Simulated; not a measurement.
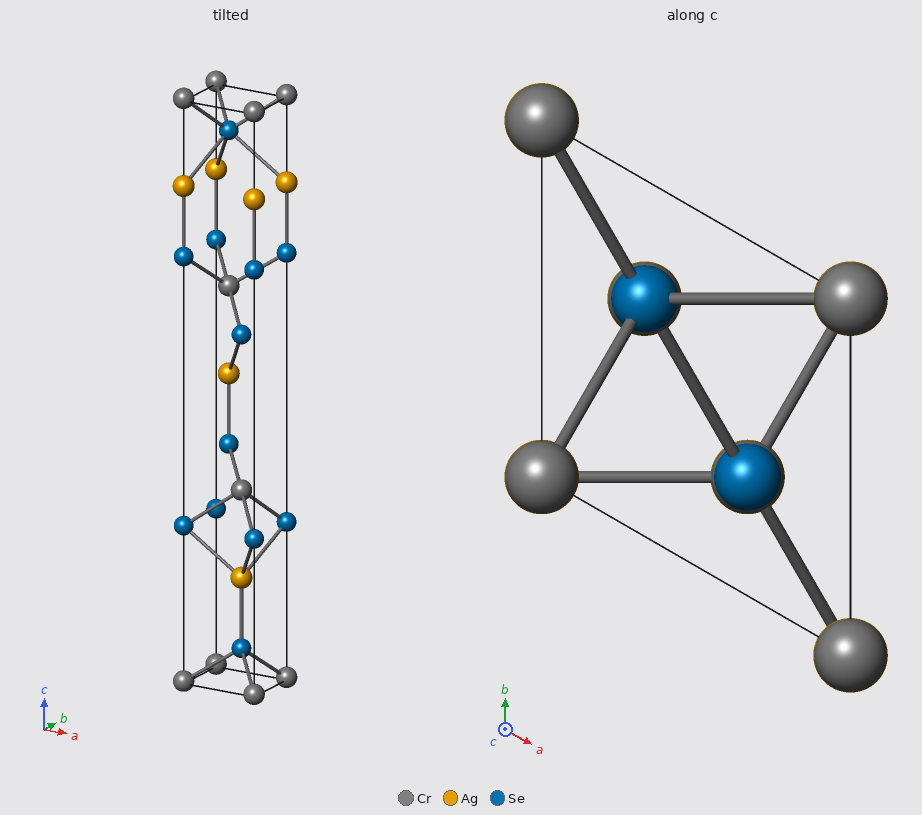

We look at a ball-and-stick model of the crystal slightly off an axis and along the c axis. The conventional unit cell is outlined; an atom on or near a face, edge or corner is repeated at each equivalent position.

CrAgSe2, space group R3m (No. 160), a = 3.754 Å, b = 3.754 Å, c = 21.083 Å, α = 90.00°, β = 90.00°, γ = 120.00°. Its origin is a structure as deposited in the Crystallography Open Database. Earlier steps of the study, as a rule a relaxation of our own, may have changed the cell and positions, so they can lie some per cent off the listed ones. It was run through an electronic-structure code as a DFT input.

This one geometry was computed with an electronic-structure code (DFT, plane waves, PAW) at five levels of theory: PBEsol, HSE06, r2SCAN, PBE with spin-orbit coupling and LDA.

Which level gives the highest pressure at this volume, and what does that say about its equilibrium volume?

Highest: HSE06 (-0.3 GPa) and PBE with spin-orbit coupling (0.0 GPa), which points to the largest equilibrium volume. Lowest, with the smallest volume: LDA (-6.8 GPa). Levels within 0.5 GPa of each other can't be told apart.

How does the band gap change with the level of theory?

LDA: a gap of 0.21 eV on the k-mesh; PBE with spin-orbit coupling: a gap of 0.22 eV on the k-mesh; PBEsol: a gap of 0.27 eV on the k-mesh; r2SCAN: a gap of 0.60 eV on the k-mesh; HSE06: a gap of 1.08 eV on the k-mesh.

Collect the results in a table.

| level | cutoff (eV) | k-mesh of the run's cell | gap (eV) | pressure (GPa) | absolute moment (μB/atom) |
| --- | --- | --- | --- | --- | --- |
| PBEsol | 420 | 10×10×10 | 0.27 | -4.1 | 0.86 |
| HSE06 | 420 | 6×6×6 | 1.08 | -0.3 | 0.94 |
| r2SCAN | 500 | 10×10×10 | 0.60 | -0.6 | 0.90 |
| PBE with spin-orbit coupling | 420 | 10×10×10 | 0.22 | 0.0 | 0.86 |
| LDA | 420 | 10×10×10 | 0.21 | -6.8 | 0.85 |

Gaps are taken on the k-mesh, the band path or extra points of each run.

Wall times with 4 atoms in the input: LDA single point, 21 s; PBEsol single point, 22 s; r2SCAN single point, 76 s; HSE06 single point, 3.5 min; PBE single point with spin-orbit coupling, 3.6 min. They ran on 4 threads of Arm Neoverse V2. Launch command: `dft run input.yaml --threads 4 --pin off --max-ram 7168MiB --backend cpu --events-out ev --progress --plain --runs-dir out`. Each time covers all that its run computed. The hosts were shared, and the program was a development build.
